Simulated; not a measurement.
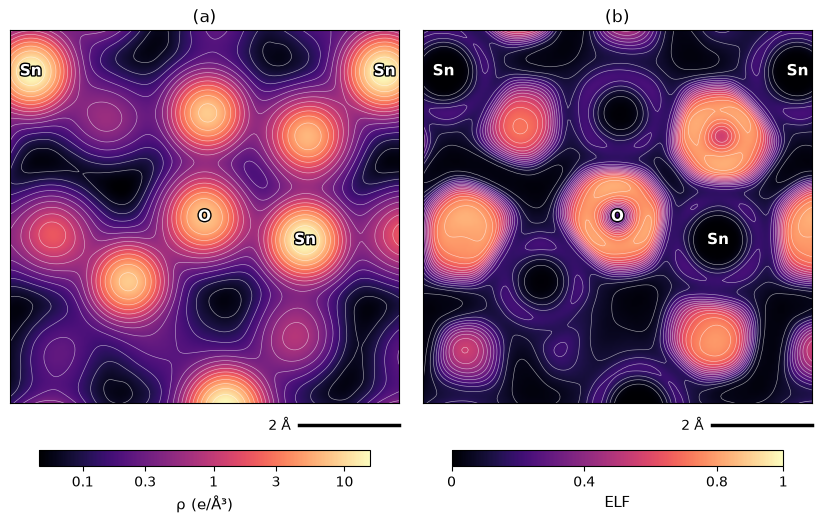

*SnO2. (a) valence pseudo-density; (b) ELF on the (111) plane of the conventional cell.*

Space group Pbcn; a cell that goes back to a database of computed crystals (as listed there, or changed since), not necessarily the ambient phase.

Theory: DFT r2SCAN, scalar-relativistic, plane waves, PAW.

The calculation's input:

```
crystal:
  lattice:
    - [4.73514617, 0.0, 0.0]
    - [0.0, 5.75091223, 0.0]
    - [0.0, 0.0, 5.24711425]
  atoms:
    - { symbol: Sn, position: [0.5, 0.66544775, 0.75] }
    - { symbol: Sn, position: [0.0, 0.83455225, 0.25] }
    - { symbol: Sn, position: [0.5, 0.33455225, 0.25] }
    - { symbol: Sn, position: [0.0, 0.16544775, 0.75] }
    - { symbol: O, position: [0.73030504, 0.60712347, 0.07860358] }
    - { symbol: O, position: [0.23030504, 0.89287653, 0.92139642] }
    - { symbol: O, position: [0.76969496, 0.89287653, 0.57860358] }
    - { symbol: O, position: [0.26969496, 0.60712347, 0.42139642] }
    - { symbol: O, position: [0.73030504, 0.39287653, 0.57860358] }
    - { symbol: O, position: [0.23030504, 0.10712347, 0.42139642] }
    - { symbol: O, position: [0.76969496, 0.10712347, 0.07860358] }
    - { symbol: O, position: [0.26969496, 0.39287653, 0.92139642] }
basis:
  ecutwfc: 500
kpoints:
  mp_grid: { grid: [6, 6, 6] }
hamiltonian:
  xc: r2scan
scf:
  occupations: { method: gaussian, width: 0.02 }
output:
  forces: true
  stress: true
  eigenvalues: true
  write_density: true
  write_potential: true
  elf: true
  volumetric_format: npy
relax:
  adjacent_minimum: "off"
  f_tol: 0.005
  max_steps: 80
  cell: { stress_tol: 0.05 }
```

Launched as:

```sh
dft run input.yaml --threads 2 --pin off --max-ram 5120MiB --backend cpu --events-out ev --progress --plain --runs-dir out
```

Below, planes, directions and counts refer to the conventional cell (a = 4.73 Å, b = 5.74 Å, c = 5.24 Å, α = 90.00°, β = 90.00°, γ = 90.00°).

The fields are those of the run's last geometry, not of the input's.

### What do the fields say about this system?

The section cuts through Sn and O sites.
Atoms just off the plane (Sn, 0.4 Å away and O, 0.3 Å away) can leave unmarked features too.
Sn–O (2.06 Å): ρ at the midpoint is about 0.65 e/Å³; the ELF peaks at about 0.80 in the valence shell of O, 0.6 Å from its nucleus, and is about 0.25 at the midpoint (no shared electron pair shows on this line).
Between the atoms the lowest density in this plane is 0.05 e/Å³.
The ELF also peaks beside O, away from the bonds: lone-pair regions.

Time and hardware: a run of the r2SCAN cell relaxation behind this (12 atoms in its input) took 2.9 min of wall time on 2 threads of Intel Xeon Platinum 8259CL (Skylake/Cascade Lake), with a peak memory of 1.1 GiB. The host was shared with other jobs. The program was a development build.
